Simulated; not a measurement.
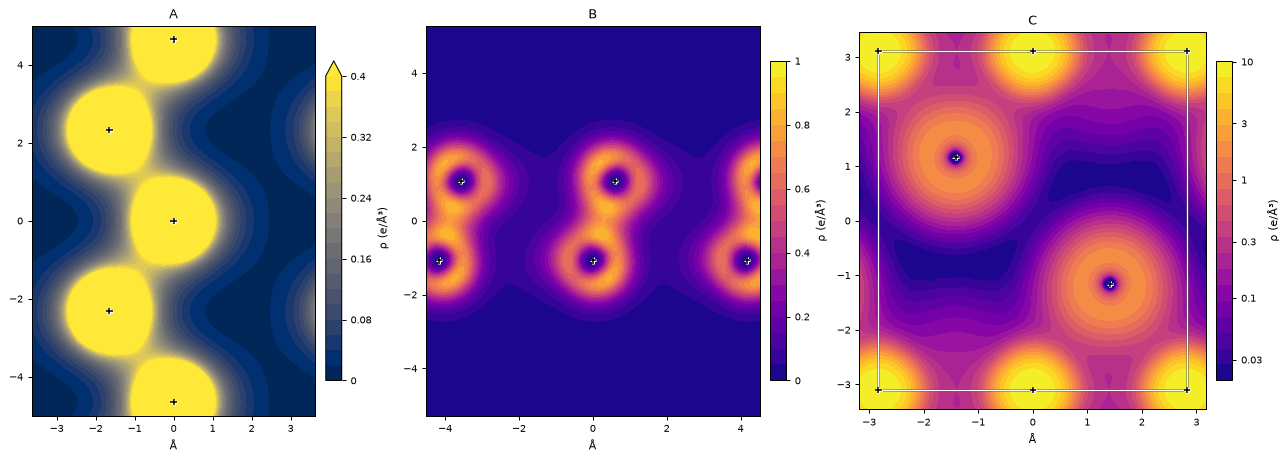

The valence pseudo-density of 3 systems, each on a plane through atoms (crosses mark nuclei in the plane).

Method: DFT PBE+D3(BJ), scalar-relativistic, plane waves, PAW.

System 1: P (slab), the (100) plane of the calculation cell, a cut from vacuum to vacuum. 

```
P
1.0
     6.64505    0.00000    0.00000
     0.00000    8.33373    0.00000
     0.00000    0.00000   22.59105
P
16
Direct
  0.25000 0.46405 0.35412
  0.25000 0.96405 0.35412
  0.75000 0.46405 0.35412
  0.75000 0.96405 0.35412
  0.50000 0.28595 0.35412
  0.50000 0.78595 0.35412
  0.00000 0.28595 0.35412
  0.00000 0.78595 0.35412
  0.74982 0.03624 0.44931
  0.75000 0.53652 0.44937
  0.25000 0.03626 0.44914
  0.25001 0.53650 0.44939
  0.50000 0.21359 0.44925
  0.50000 0.71373 0.44937
  0.99996 0.21343 0.44931
  0.00003 0.71375 0.44940
```

System 2: Sn, the (110) plane of the conventional cell. Space group Fd-3m.

```
Sn
1.0
     6.57356    0.00000    0.00000
     0.00000    6.57356    0.00000
     0.00000    0.00000    6.57356
Sn
8
Direct
  0.00000 0.00000 0.00000
  0.50000 0.50000 0.00000
  0.50000 0.00000 0.50000
  0.00000 0.50000 0.50000
  0.25000 0.25000 0.25000
  0.75000 0.75000 0.25000
  0.75000 0.25000 0.75000
  0.25000 0.75000 0.75000
```

System 3: TiCl₃, the (11̄0) plane of the conventional cell. Space group P6₃/mcm; spin-polarised.

```cif
data_structure
_symmetry_space_group_name_H-M 'P 1'
_symmetry_Int_Tables_number 1
_cell_length_a 6.2111
_cell_length_b 6.2111
_cell_length_c 5.6513
_cell_angle_alpha 90.000
_cell_angle_beta 90.000
_cell_angle_gamma 120.000
_cell_volume 188.80
loop_
_atom_site_label
_atom_site_type_symbol
_atom_site_fract_x
_atom_site_fract_y
_atom_site_fract_z
_atom_site_occupancy
Ti1 Ti 0.00000 0.00000 0.00000 1
Ti2 Ti 0.00000 0.00000 0.50000 1
Cl1 Cl 0.31275 0.00000 0.25000 1
Cl2 Cl 0.31275 0.31275 0.75000 1
Cl3 Cl 0.00000 0.31275 0.25000 1
Cl4 Cl 0.68725 0.00000 0.75000 1
Cl5 Cl 0.68725 0.68725 0.25000 1
Cl6 Cl 0.00000 0.68725 0.75000 1
```

Q: Match each panel to its system.

A: Panel A is system 2, Sn: the plane holds Sn. Sn–Sn (2.85 Å): ρ at the midpoint is about 0.35 e/Å³. Panel B is system 1, P: the plane holds P. P–P (2.23 Å): ρ at the midpoint is about 0.75 e/Å³. Panel C is system 3, TiCl₃: the plane holds Ti and Cl. Ti–Cl (2.40 Å): the density is about 0.45 e/Å³ at the midpoint.

Wall-clock times: PBE+D3(BJ) single point (16 atoms), 6.7 s on 4 threads; PBE+D3(BJ) cell relaxation (2 runs, 2 to 8 atoms), 9.4 s to 2.1 min each on 2 to 4 threads. They ran on various AMD EPYC and Intel Xeon processors. Launch command of the longest: `dft run input.yaml --threads 2 --pin off --max-ram 5120MiB --backend cpu --events-out ev --progress --plain --runs-dir out`. This isn't a like-for-like benchmark. The hosts were shared, so the times are rough. The program was a development build.
